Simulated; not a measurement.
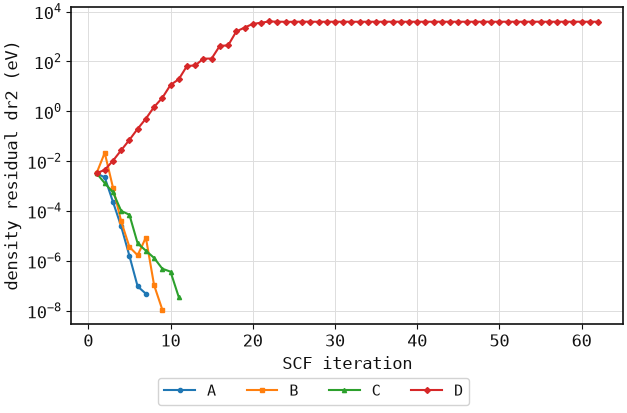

The same cell was run with different SCF settings; each curve is one run.
TiGa3 (I4/mmm, 4 atoms in the cell); the program, DFT, PBE, PAW, plane waves, scalar-relativistic; cutoff 420 eV, 8×8×10 k-mesh, Fermi–Dirac smearing of 0.1 eV.
All start from atomic densities corrected by a trained network.
Iteration limit: 100.

A: Anderson, beta 0.8, backtracking line search
B: Broyden, beta 0.7, history 2, no preconditioner
C: Broyden, beta 0.1, history 2, no preconditioner
D: linear mixing, beta 1.0, Kerker

### How did each run end?

Run A converged in 7 iterations. Run B converged in 9 iterations. Run C converged in 11 iterations. Run D was cut off by the time limit at iteration 62 (the residual grew by about 6 orders of magnitude and ended in a two-step oscillation of the energy, not drawn).

### Which is quickest by iteration count?

Run A (Anderson, beta 0.8, backtracking line search), with 7 against 9 for the next.

The converged runs agree in energy within 1 meV per atom.

Cost: 4 timed runs behind this (inputs of 4 atoms; 1 unconverged or failed) lasted 6.8 s to 3.7 min of wall time each, on 2 threads of Intel Xeon Platinum 8488C (Sapphire Rapids). The hosts were shared, and the program was a development build.
